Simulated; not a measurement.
Si16HC16 (cell with a defect)

The calculation's input:

```
crystal:
  lattice:
    - [3.0919365181, -5.3553911431, 0.0]
    - [-6.1838730361, 0.0, 0.0]
    - [0.0, 0.0, -10.1485845747]
  atoms:
    - { symbol: Si, position: [0.1666666667, 0.3333333333, 0.2502091465] }
    - { symbol: Si, position: [0.1666666667, 0.3333333333, 0.7502091465] }
    - { symbol: Si, position: [0.6666666667, 0.3333333333, 0.2502091465] }
    - { symbol: Si, position: [0.6666666667, 0.3333333333, 0.7502091465] }
    - { symbol: Si, position: [0.1666666667, 0.8333333333, 0.2502091465] }
    - { symbol: Si, position: [0.1666666667, 0.8333333333, 0.7502091465] }
    - { symbol: Si, position: [0.6666666667, 0.8333333333, 0.2502091465] }
    - { symbol: Si, position: [0.6666666667, 0.8333333333, 0.7502091465] }
    - { symbol: Si, position: [0.3333333333, 0.1666666667, 0.0002091465] }
    - { symbol: Si, position: [0.3333333333, 0.1666666667, 0.5002091465] }
    - { symbol: Si, position: [0.8333333333, 0.1666666667, 0.0002091465] }
    - { symbol: Si, position: [0.8333333333, 0.1666666667, 0.5002091465] }
    - { symbol: Si, position: [0.3333333333, 0.6666666667, 0.0002091465] }
    - { symbol: Si, position: [0.3333333333, 0.6666666667, 0.5002091465] }
    - { symbol: Si, position: [0.8333333333, 0.6666666667, 0.0002091465] }
    - { symbol: Si, position: [0.8333333333, 0.6666666667, 0.5002091465] }
    - { symbol: C, position: [0.1666666667, 0.3333333333, 0.0622908535] }
    - { symbol: C, position: [0.1666666667, 0.3333333333, 0.5622908535] }
    - { symbol: C, position: [0.6666666667, 0.3333333333, 0.0622908535] }
    - { symbol: C, position: [0.6666666667, 0.3333333333, 0.5622908535] }
    - { symbol: C, position: [0.1666666667, 0.8333333333, 0.0622908535] }
    - { symbol: C, position: [0.1666666667, 0.8333333333, 0.5622908535] }
    - { symbol: C, position: [0.6666666667, 0.8333333333, 0.0622908535] }
    - { symbol: C, position: [0.6666666667, 0.8333333333, 0.5622908535] }
    - { symbol: C, position: [0.3333333333, 0.1666666667, 0.3122908535] }
    - { symbol: C, position: [0.3333333333, 0.1666666667, 0.8122908535] }
    - { symbol: C, position: [0.8333333333, 0.1666666667, 0.3122908535] }
    - { symbol: C, position: [0.8333333333, 0.1666666667, 0.8122908535] }
    - { symbol: C, position: [0.3333333333, 0.6666666667, 0.3122908535] }
    - { symbol: C, position: [0.3333333333, 0.6666666667, 0.8122908535] }
    - { symbol: C, position: [0.8333333333, 0.6666666667, 0.3122908535] }
    - { symbol: C, position: [0.8333333333, 0.6666666667, 0.8122908535] }
    - { symbol: H, position: [-0.0069798431, -0.0138208571, 0.9077860483], spin: 1.0 }
basis:
  ecutwfc: 420
  xc_grid: 2
kpoints:
  mp_grid: { grid: [2, 2, 2], shift: [0.0, 0.0, 0.0] }
hamiltonian:
  xc: pbe
scf:
  occupations: { method: gaussian, width: 0.02 }
output:
  forces: true
  stress: false
  eigenvalues: true
  populations: true
  write_density: true
  write_potential: true
  elf: true
  volumetric_format: npy
magnetization:
  spin_polarized: true
relax:
  adjacent_minimum: "off"
  f_tol: 0.02
  max_steps: 60
```

Command:

```sh
dft run input.yaml --threads 4 --pin off --max-ram 10240MiB --backend cpu --events-out ev --progress --plain --runs-dir out
```

The fields are those of the relaxed geometry.

Spin-polarised.

Method: DFT PBE, scalar-relativistic, plane waves, PAW.

In a PAW calculation such maps are meaningful between the atoms, not at the nuclei.

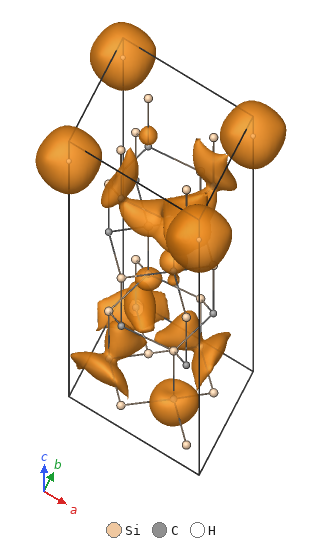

Figure 1. Isosurface of the magnetisation density (up minus down) at +0.008 e/Å³ (orange), seen at an oblique angle. Sticks mark near contacts.

Describe the spin distribution.

The largest spin moments sit on H: +0.4 μB in one cell of 33 atoms: with much of the spin spread outside that site. The cell of the calculation (33 atoms) carries 1.0 μB of net spin moment.

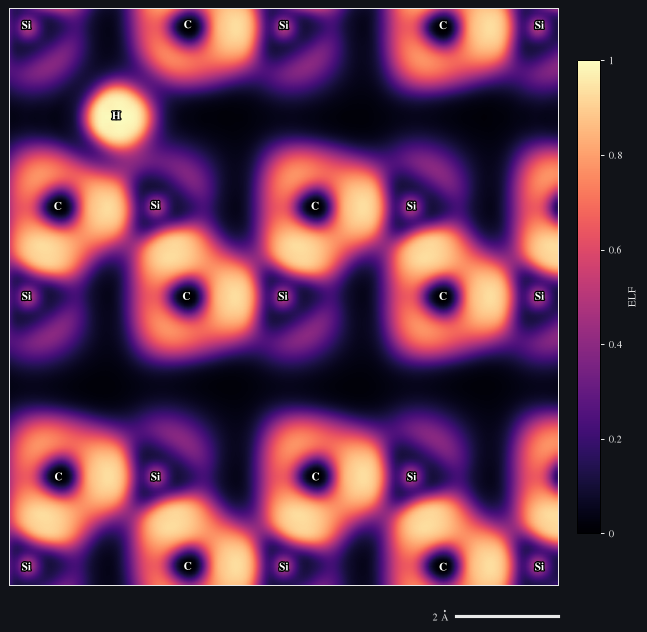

Figure 2. ELF on the (110) plane of the calculation cell.

Describe what can be read from this map.

Atoms in the plane: Si, C and H. Si–C (1.88 Å): the ELF peaks at about 0.95 between the atoms; a shared electron pair. Si–H (1.94 Å): the ELF climbs to about 1 towards the hydrogen, as it does in any bond to H. Si–C (1.93 Å): the ELF peaks at about 0.95 between the atoms: a covalent bond.

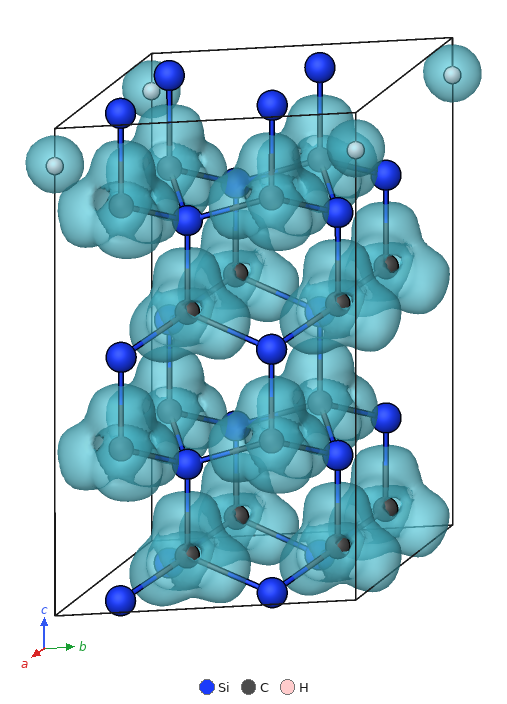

Figure 3. Isosurface of the ELF at 0.7 (cyan), seen slightly off an axis. Core shells and regions of very low density are left out. Sticks mark near contacts.

Where are the electrons localised?

At this value the surface marks out one region around a hydrogen nucleus and 16 regions on C in which the atom's valence shell and bonds are merged, counted in one cell of 33 atoms. Any copies at cell faces, edges or corners count once.

Does the calculation make it a metal, or give it a gap?

It is gapped, with a Kohn–Sham gap of 0.27 eV on the k-point mesh, an upper bound to the gap of this method.

The PBE relaxation behind this (33 atoms in its input) took 52 s of wall time on 4 threads of Intel Xeon Platinum 8259CL (Skylake/Cascade Lake), with a peak memory of 1.4 GiB. The host was shared, so the time is rough. The program was a development build.
